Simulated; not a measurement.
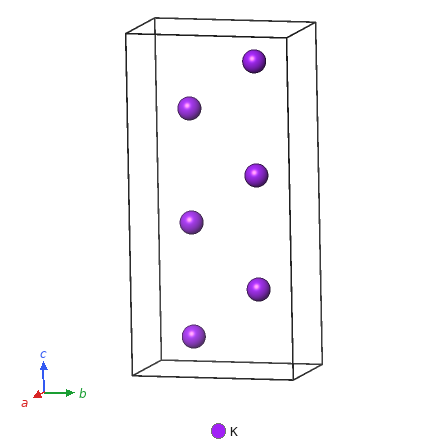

System: K, space group P-1 (No. 2). The picture shows the cell.

Structure:
```
CELL_PARAMETERS angstrom
0.22767 -4.64716 -0.65432
0.99585 1.00395 -6.53866
13.97463 -0.67753 1.91201
ATOMIC_POSITIONS crystal
K 0.24992 0.24989 0.75000
K 0.24992 0.24989 0.08333
K 0.24992 0.24989 0.41666
K 0.75008 0.75011 0.91674
K 0.75008 0.75011 0.25007
K 0.75008 0.75011 0.58340
```

Method: rigid opening of a crystal across a plane by lengthening cell vector c along the normal, one cut a cell, unrelaxed, by plane-wave density functional theory with PAW datasets, free energies less that of the undisturbed cell; scalar-relativistic. Level: PBE, no spin polarisation.

```
          setting                          value
      wave cutoff                         420 eV
           k mesh                         13×9×5
      occupations                       Gaussian
   smearing width                        0.15 eV
          k shift         (0, 0, 0) (mesh steps)
            start                        relaxed
height of the cut  0 (fraction of cell vector c)
```

Describe the result: the separation energy and traction against opening. The opening takes the values 0.0, 0.5, 1.0, 2.0, 3.0 Å.

The separation energy rises from 0.0 mJ/m² at opening 0.0 Å to 187.1 mJ/m² at 3.0 Å. The traction goes from −0.01 GPa at opening 0.0 Å to 0.48 GPa at 3.0 Å, not monotonically, with a high of 0.77 GPa at 1.0 Å.

```tsv
opening (Å)	separation energy (mJ/m²)	traction (GPa)
0.0	0.0	-0.01
0.5	15.1	0.54
1.0	48.9	0.77
2.0	126.9	0.72
3.0	187.1	0.48
```

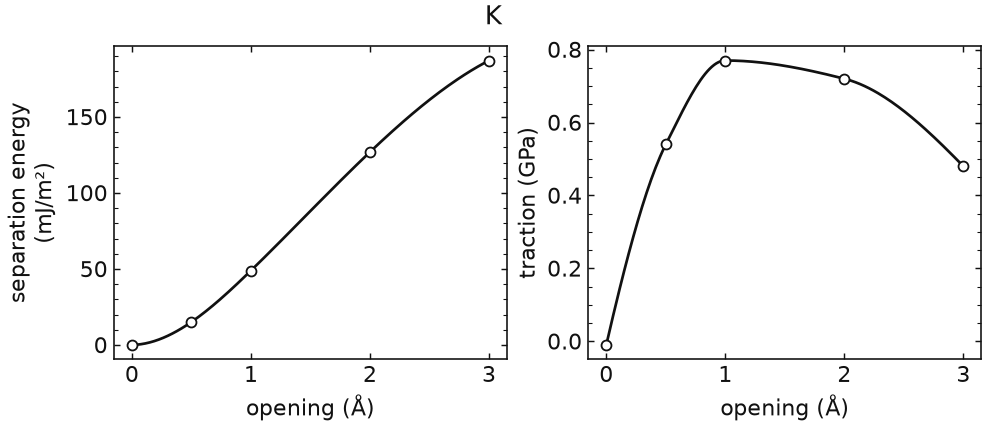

Cost: 5 of the runs behind this (PBE single point; inputs of 6 atoms) took 1.9 to 2.5 min of wall time each (median 2.2 min), on 2 threads of Arm Neoverse V1. Launch command: `dft run input.yaml --threads 2 --pin off --max-ram 5120MiB --backend cpu --events-out ev --progress --plain --runs-dir out`. The hosts were shared, so the times are rough. The program was a development build.
